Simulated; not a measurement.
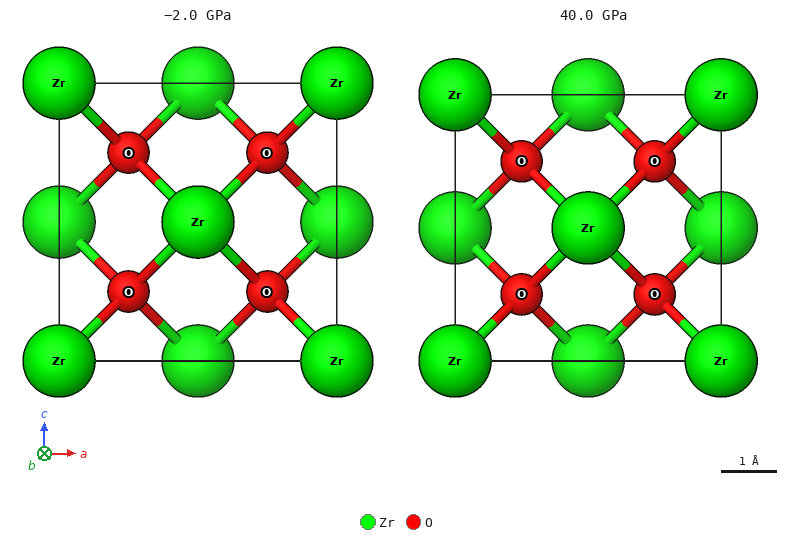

A crystal of ZrO2 (set up in Fm-3m), relaxed (cell and atoms) at several target pressures. The picture shows the first and the last member. Style: ball-and-stick. Shown: the conventional cell (4 times the calculation's cell), along the b axis. Lengths and directions refer to the drawn axes.

Computed with an electronic-structure code: DFT r2SCAN, scalar-relativistic, plane waves, PAW. Set-up: plane-wave cutoff 500 eV; k-point mesh 8 × 8 × 8; occupations gaussian; smearing width 0.02 eV; no spin polarisation; cell and atoms relaxed; force threshold 0.008 eV/Å.

| pressure (GPa) | volume (Å³/atom) | a (Å) | band gap (eV) |
| --- | --- | --- | --- |
| −2.0 | 11.072 | 5.103 | 3.86 |
| 0.0 | 10.984 | 5.089 | 3.89 |
| 2.0 | 10.902 | 5.076 | 3.91 |
| 5.0 | 10.780 | 5.057 | 3.95 |
| 10.0 | 10.597 | 5.029 | 4.00 |
| 20.0 | ? | ? | ? |
| 40.0 | 9.732 | 4.888 | 4.25 |

Question: Fill in the missing row.

Answer: Murnaghan's form V = V₀(1 + B′P/B₀)^(−1/B′), with V₀ = 10.984 Å³ from the row at zero pressure, fits the other rows with B₀ = 259 GPa and B′ = 3.88 (largest miss 0.002 Å³). At 20.0 GPa it gives 10.984 × (1 + 3.88 × 20.0/259)^(−1/3.88) = 10.267 Å³ per atom. The calculation gives 10.267 Å³/atom (a = 4.976 Å). The estimate is right to the digits shown. For the gap a parabola through the rows 2.0, 5.0, 10.0 gives 4.04 eV, and the calculation 4.09 eV (semilocal gaps, lower than measured ones as a rule). From the first member to the last: Zr–Zr 3.608 → 3.456 Å, O–Zr 2.210 → 2.117 Å.

The whole series:

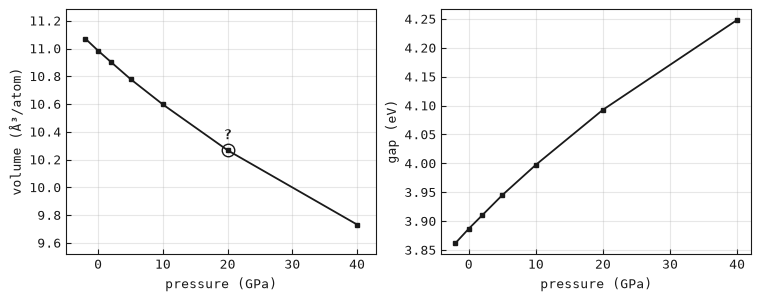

Whether another phase lies lower wasn't checked.

Cost: 7 of the runs behind this (inputs of 3 atoms) took 5.5 to 9.9 s of wall time each (median 8.8 s), on one thread of Arm Neoverse V1 or Arm Neoverse V2. For example: r2SCAN cell relaxation, 9.8 s. Launch command: `dft run input.yaml --threads 1 --pin off --max-ram 2560MiB --backend cpu --events-out ev --progress --plain --runs-dir out`. The hosts were shared, so the times are rough. The program was a development build.
